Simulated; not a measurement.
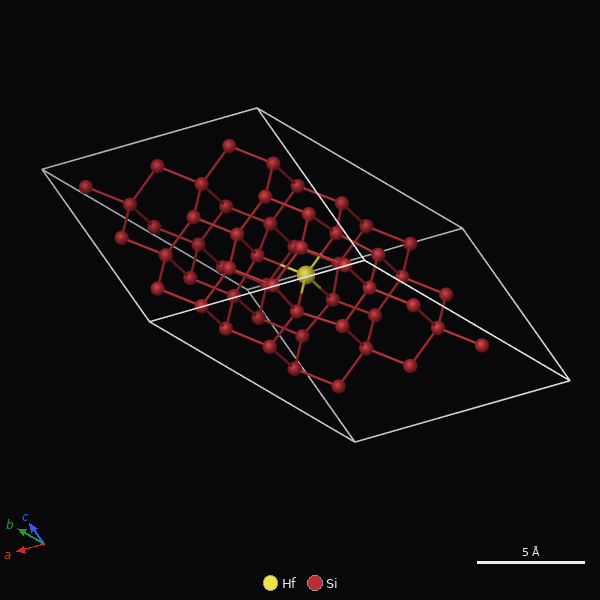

Ball-and-stick representation of a periodic structure, projected from a general direction. Atoms at the boundary of the supercell (the box) are drawn once for each face, edge or corner they touch. The host is Si, in a cell of 54 sites, and the cell carries a charge of +1.

> Name the defect and give its surroundings.

Hafnium on a silicon site (a substitutional impurity). It is bonded to four Si in a tetrahedral arrangement at about 2.6 Å.

Setup: DFT PBE, scalar-relativistic, plane waves, PAW; plane-wave cutoff 420 eV, 1×1×1 k-mesh, Gaussian smearing of 0.01 eV, collinear spins.

> Is the defect magnetic?

Yes, a net moment of 1.0 μB per cell in this solution, though bands are partly filled on the k-mesh, so it needn't be a moment of the defect.

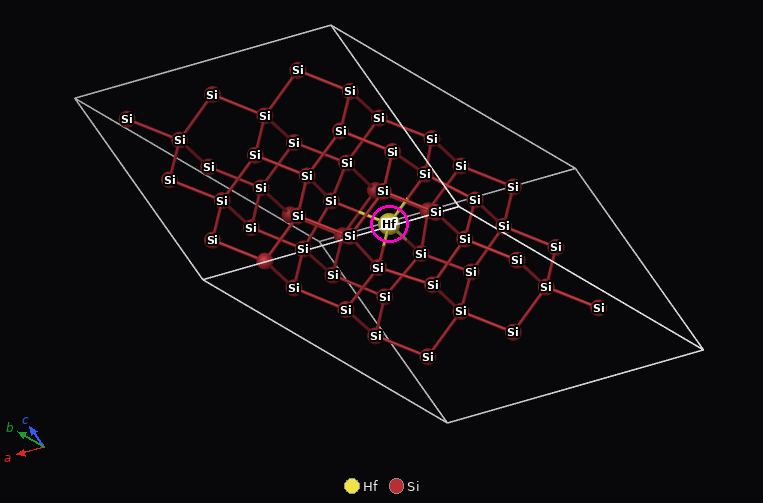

The same cell with a ring at the defect's site.

The atoms were relaxed in the host's cell with DFT PBE, scalar-relativistic, plane waves, PAW.

Time and hardware: the PBE relaxation behind this (54 atoms in its input) took 26 s (wall time) on 4 threads of Intel Xeon Platinum 8259CL (Skylake/Cascade Lake), with a peak memory of 1.6 GiB. The machine was shared with other jobs. The program was a development build.
